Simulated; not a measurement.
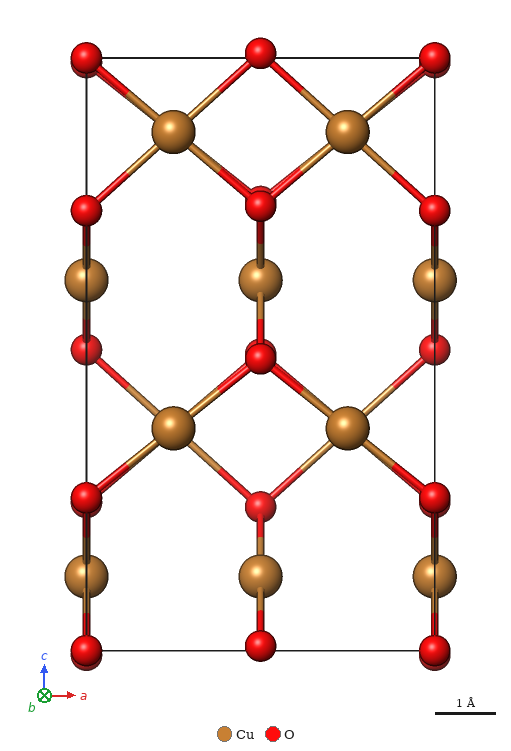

Shown here is a ball-and-stick view of the crystal, taken along the b axis. The box is the conventional unit cell; atoms on or close to its faces, edges and corners are drawn wherever they repeat.

Lattice: a = 5.837 Å, b = 5.837 Å, c = 9.932 Å, α = 90.00°, β = 90.00°, γ = 90.00°.

Sticks mark Cu–O up to 2.38 Å (cut-off distances).

The composition is Cu$_{4}$O$_{3}$.

Give the crystal system and centring.

Body-centred tetragonal.

What is the coordination of O?

Four Cu in a distorted tetrahedral arrangement at about 1.9 to 2.0 Å.

In how many dimensions do the bonds extend?

The bonds build a three-dimensional framework.

The structure was taken from a structure as deposited in the Crystallography Open Database. Earlier steps of the study may have refined or changed the cell and positions. The program was used for an electronic-structure calculation on it.

At this level of theory the cell isn't at rest (force components up to 0.7 eV/Å), so its distances can differ from those at equilibrium, the more so the softer the solid.

Timing: the run behind this (14 atoms in its input) needed 23 s on 4 threads of Intel Xeon Platinum 8559C (Emerald Rapids), with a peak memory of 1.5 GiB. The host was shared, so the time is rough. The program was a development build.
